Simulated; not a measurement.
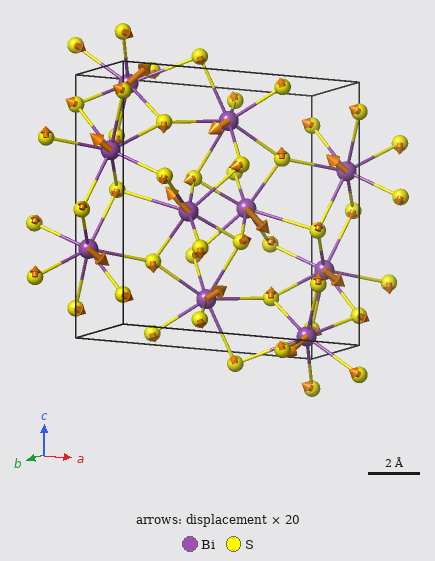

A relaxation of solid Bi$_{2}$S$_{3}$ (set up in Pnma). The starting structure is drawn; orange arrows show the displacements, magnified 20 times.

Style: ball-and-stick. Shown: the cell of the calculation, from a free direction.

Computed with DFT, PBE, plane-wave PAW, default files, scalar-relativistic. Settings: plane-wave cutoff 420 eV; k-point mesh 3 × 7 × 3; occupations fermi dirac; smearing width 0.02 eV; no spin polarisation; atoms relaxed in a fixed cell; force threshold 0.02 eV/Å; at most 60 steps.

What did the optimiser do to the structure, and how much energy did it gain?

Over 4 accepted moves (5 points after the start) the energy falls by 0.122 eV per cell of the calculation. The largest force component goes from 0.41 to 0.0057 eV/Å. The line search rejected the trial step at point 3 of the run, counted from 0. The largest moves, 0.071 Å, are those of Bi atoms. Largest moves by element: Bi 0.071 Å, S 0.026 Å. The cell stays as it was. Near-neighbour distances that change, for instance: Bi–S 2.585 → 2.671 Å, Bi–S 3.063 → 3.009 Å, Bi–S 2.944 → 2.898 Å, Bi–S 2.658 → 2.702 Å. The space group stays Pnma (No. 62).

Run time: the run behind this (20 atoms in its input) took 2 min of wall time on 2 threads of Arm Neoverse V2, with a peak memory of 1.3 GiB. The command was `dft run input.yaml --threads 2 --pin off --max-ram 5120MiB --backend cpu --events-out ev --progress --plain --runs-dir out`. The host was shared, so the time is rough. The program was a development build.
